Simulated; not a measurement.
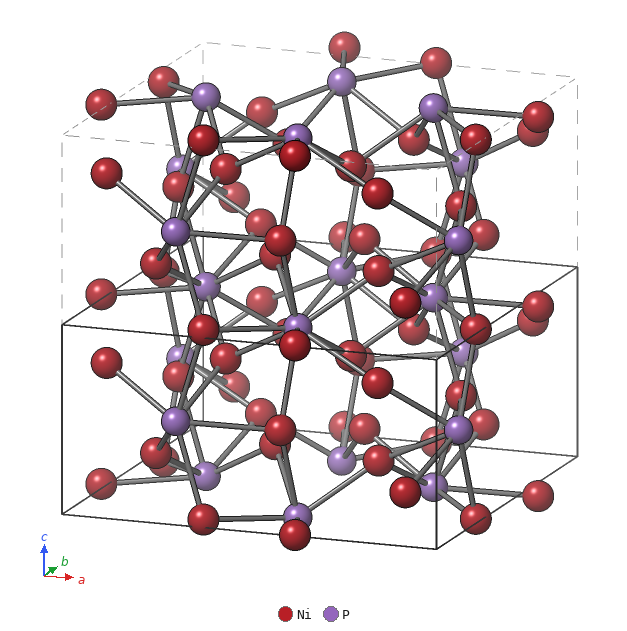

Ball-and-stick drawing of the structure, looking slightly off an axis. The picture spans 1×1×2 cells, one conventional unit cell being drawn with solid lines.

The composition is Ni3P.

Describe the environment of the P atoms.

Answer. Nine Ni.

What extended units do the bonds make?

Answer. The bonds build a three-dimensional framework.

The starting point was a structure listed in the Materials Project. This is the structure after a relaxation with the program, DFT PBE, scalar-relativistic, plane waves, PAW.

Cost: the PBE cell relaxation behind this (16 atoms in its input) took 6.2 min of wall time on 8 threads of Arm Neoverse V1, with a peak memory of 3.1 GiB. The host was shared, so the time is rough. The program was a development build.
